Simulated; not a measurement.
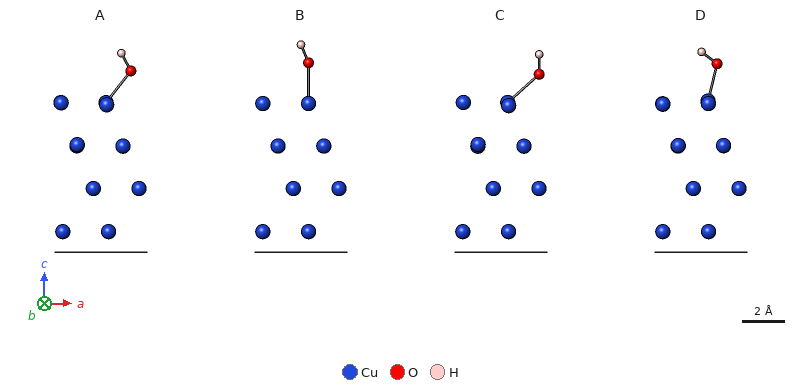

4 geometries from one constrained relaxation of a slab of composition Cu₁₆HO (cut from the Fm-3m phase), in shuffled order. Style: ball-and-stick. Shown: the cell of the calculation, outlined in the plane, without the vacuum (origin shifted), along the b axis.

Case: OH put at a top Cu site. The slab is the (1 1 1) face of Cu with OH on it. 8 atoms are held fixed.

The calculation used DFT PBE, scalar-relativistic, plane waves, PAW. (plane-wave cutoff 420 eV; k-point mesh 6 × 6 × 1; occupations gaussian; smearing width 0.1 eV; no spin polarisation; dipole correction; atoms relaxed in a fixed cell; force threshold 0.03 eV/Å; at most 70 steps)

**Put them in the order of the run, from the start to the converged end.**

B, D, A, C. They are steps 0, 6, 11, 21, at +0.827 eV per cell of the calculation, +0.471 eV per cell of the calculation, +0.163 eV per cell of the calculation relative to the last. The H atom moves most: 1.92 Å at 76° to the normal (−c side). By element the largest moves are H 1.92 Å, O 1.59 Å, Cu 0.10 Å. The cell stays as it was. Near-neighbour distances that change, for instance: Cu–O 3.242 → 2.049 Å, Cu–Cu 2.567 → 2.642 Å, Cu–Cu 2.567 → 2.492 Å, Cu–O 1.980 → 2.050 Å. New near contacts form, among them: Cu–O (3.24 → 2.05 Å). Bond angles that change, for instance: Cu–O–H 155.6° → 132.1°. Over 18 accepted moves (21 points after the start) the energy falls by 0.827 eV per cell of the calculation. The largest force component left free by the constraints goes from 1.3 to 0.017 eV/Å. The line search rejected the trial step at point 17 of the run, counted from 0. 2 steps only repeated the SCF at the same geometry. The forces were under the threshold at step 15 (counted from 0), but the run went on from there. Cost: 34 min on 4 threads of Arm Neoverse V2, with other jobs on the host, peak memory 3.2 GiB.

Limits of the set-up: the cell has an odd number of electrons but was run without spin polarisation; the periodic images lie only 5.1 Å apart, so the values are limited by the cell's size.
